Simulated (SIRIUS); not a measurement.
## Energy of K along an even scaling of the cell

System: K (Im-3m, 1 atom in the cell).
Method: Kohn-Sham DFT of a periodic cell, PBE, dojo-sr-pbe-0.4.1-standard, no spin polarisation (SIRIUS 7.10.0).

The 7 runs differ only in the geometry, by an even scaling of the cell at fixed fractional positions. The structure derives from a Materials Project entry.

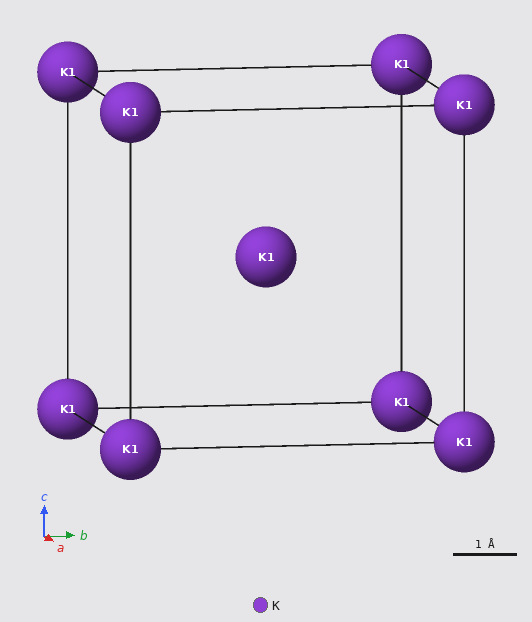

Figure 1. The structure of run 4 (ball-and-stick view of the cell 2 times as large as that of the calculation, set on its symmetry axes, seen slightly off an axis; atoms are numbered from 1 in the order of the input).

### Input of run 4
```
{
  "control": {
    "processing_unit": "cpu",
    "verbosity": 2,
    "num_bands_to_print": 11,
    "print_forces": true,
    "print_stress": true
  },
  "parameters": {
    "electronic_structure_method": "pseudopotential",
    "xc_functionals": ["XC_GGA_X_PBE", "XC_GGA_C_PBE"],
    "gk_cutoff": 8.7,
    "pw_cutoff": 17.4,
    "ngridk": [7, 7, 7],
    "shiftk": [0, 0, 0],
    "smearing": "fermi_dirac",
    "smearing_width": 0.0018374661,
    "num_bands": 11,
    "num_mag_dims": 0,
    "num_dft_iter": 100,
    "energy_tol": 1e-08,
    "density_tol": 1e-06
  },
  "iterative_solver": {
    "type": "davidson",
    "min_tolerance": 1e-10
  },
  "mixer": {
    "type": "anderson",
    "beta": 0.7,
    "max_history": 8
  },
  "settings": {
    "tol_ne": 1e-10
  },
  "unit_cell": {
    "lattice_vectors": [
      [-0.57735026919, 0.57735026919, 0.57735026919],
      [0.57735026919, -0.57735026919, 0.57735026919],
      [0.57735026919, 0.57735026919, -0.57735026919]
    ],
    "lattice_vectors_scale": 8.8293832596,
    "atom_coordinate_units": "lattice",
    "atom_types": ["K"],
    "atom_files": {
      "K": "K.json"
    },
    "atoms": {
      "K": [
        [0.0, 0.0, 0.0]
      ]
    }
  }
}
```

Command:
```bash
upf_to_json K.upf
OMP_NUM_THREADS=1 sirius.scf --input=sirius.json --output=out.json --task=0
```

Lattice vectors (Å) and fractional positions of run 4:
```
  -2.697559    2.697559    2.697559
   2.697559   -2.697559    2.697559
   2.697559    2.697559   -2.697559
K   0.000000  0.000000  0.000000
```

Run 2 has the same physical settings and fractional positions; its lattice vectors (Å) are:
```
  -2.661101    2.661101    2.661101
   2.661101   -2.661101    2.661101
   2.661101    2.661101   -2.661101
```

### Results, with one run withheld

```tsv
run	volume per atom (Å³)	free energy per atom, from the lowest run given (meV)	pressure (GPa)
1	73.807	0.00	−0.01
2	75.378	?	?
3	76.948	1.52	−0.14
4	78.519	3.22	−0.20
5	80.089	5.46	−0.26
6	81.659	8.20	−0.30
7	83.230	11.39	−0.35
```

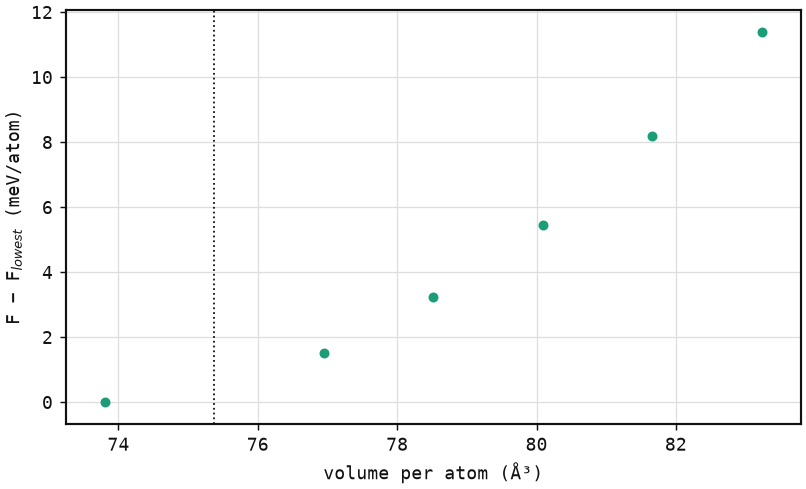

Figure 2. Free energy per atom of the runs given; the dotted line marks run 2.

What should run 2 give?

A cubic polynomial in V^(−2/3) (the Birch–Murnaghan form), fitted to the 6 runs given, misses them by under 0.01 meV per atom. With x = V^(−2/3) − 0.05434 Å⁻², it reads F = 3.774 − 2949 x + 5.8017e+05 x² − 1.8073e+06 x³ (meV per atom). At run 2 it gives 0.43 meV per atom, and the run itself gives 0.42. The slope of the fit gives a pressure −dF/dV of −0.08 GPa there, and the run prints −0.08 GPa. The fit has no minimum inside this range.

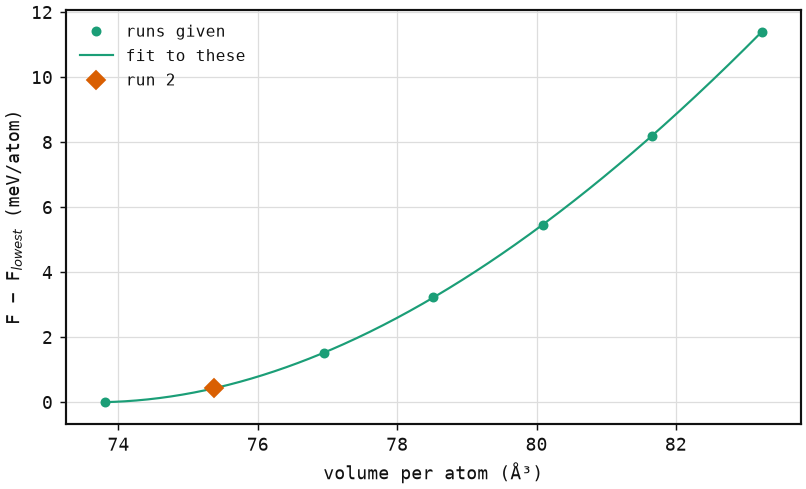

Figure 3. The fit and the withheld run.

### Some lines of the output (run 2)
```
[...]
[find] Free energy (E-TS)             :     -30.05517657 (Ha),     -60.11035313 (Ry)
[find] Efermi                         :       0.06218174
[find] Total energy                   :     -30.05491784 (Ha),     -60.10983567 (Ry)
[find] Free energy (E-TS)             :     -30.05517659 (Ha),     -60.11035317 (Ry)
[find] Efermi                         :       0.06218152
[find] Total energy                   :     -30.05491784 (Ha),     -60.10983568 (Ry)
[find] Free energy (E-TS)             :     -30.05517659 (Ha),     -60.11035318 (Ry)
[find] Efermi                         :       0.06218176
[find] Efermi                         :       0.06218166
[find] Total energy                   :     -30.05491784 (Ha),     -60.10983569 (Ry)
[find] Efermi                         :       0.06218188
[find] Efermi                         :       0.06218187
[find] Efermi                         :       0.06218179
[find] Efermi                         :       0.06218182
```

Time and hardware: 7 timed runs behind this (PBE single point) needed 33 to 40 s of wall time each (median 39 s), on one thread of Arm Neoverse V1. The hosts were shared, so the times are rough.
